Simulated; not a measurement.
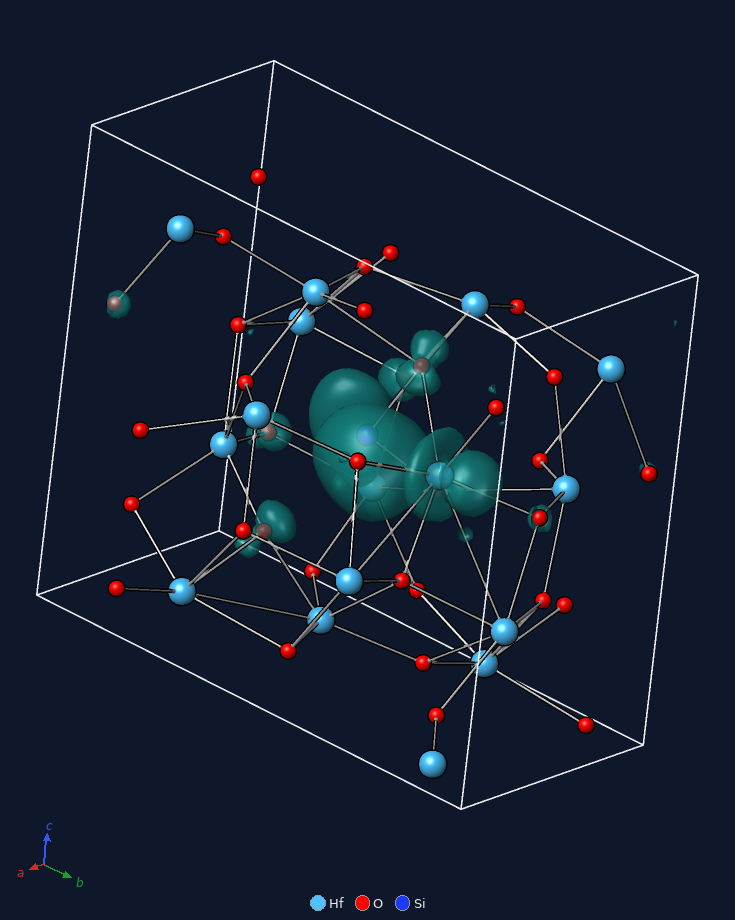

*Interstitial Si in HfO2 (48-site supercell, relaxed). Density of the Kohn–Sham states between −0.54 and −0.36 eV from the Fermi level (set midway between the highest filled and lowest empty level), scaled to one electron: teal surface at 0.02 1/Å³, in the supercell (defect at the centre) seen slightly off an axis.*

Host space group P2_12_12; k mesh 2×2×2, Gaussian smearing of 0.05 eV; spin-polarised. The whole host distorts in the relaxation (its database cell isn't a minimum at this level), so more than the defect changes. The Si atom has relaxed 1.3 Å away from where it was put; distances are from its end position. The host cell comes from a database of computed structures, not from a measurement. Periodic copies of the defect are only 8.7 Å apart, so its states may overlap. The defect started at one place with small seeded moments; other sites and spin states weren't tried.

Computed with DFT PBE, scalar-relativistic, plane waves, PAW.

Core electrons are frozen (PAW), so the fields are smoothed inside the atomic spheres.

> Is this a localised defect state, and where does it sit?

The summed density of these states is localised: about 85 % of it stands above the even share that like atoms far from the site hold, and about 65 % lies on the four atoms within 2.4 Å of the site, out of 49. The largest shares are on the Si atom at the site (35 %), one Hf atom 2.3 Å from the site (20 %) and two O atoms 1.8 Å from the site (10 % together).
Shares are sums over atomic cells sized by the Bader volumes.
Projected on a minimal set of atomic orbitals, a measure other than the cells, its character is Hf 5d (40 %), Si 3p (35 %) and O 2p (20 %).
The window holds 2 spin-orbitals, filled.
The perfect supercell's gap on this k mesh is 3.9 eV (semilocal functionals narrow gaps, and a coarse mesh can miss the band edges).

Run times: 13 min (state densities), 27 s (perfect supercell) and 4.9 min (neutral defect), on 4 threads of Arm Neoverse V1 (shared host).
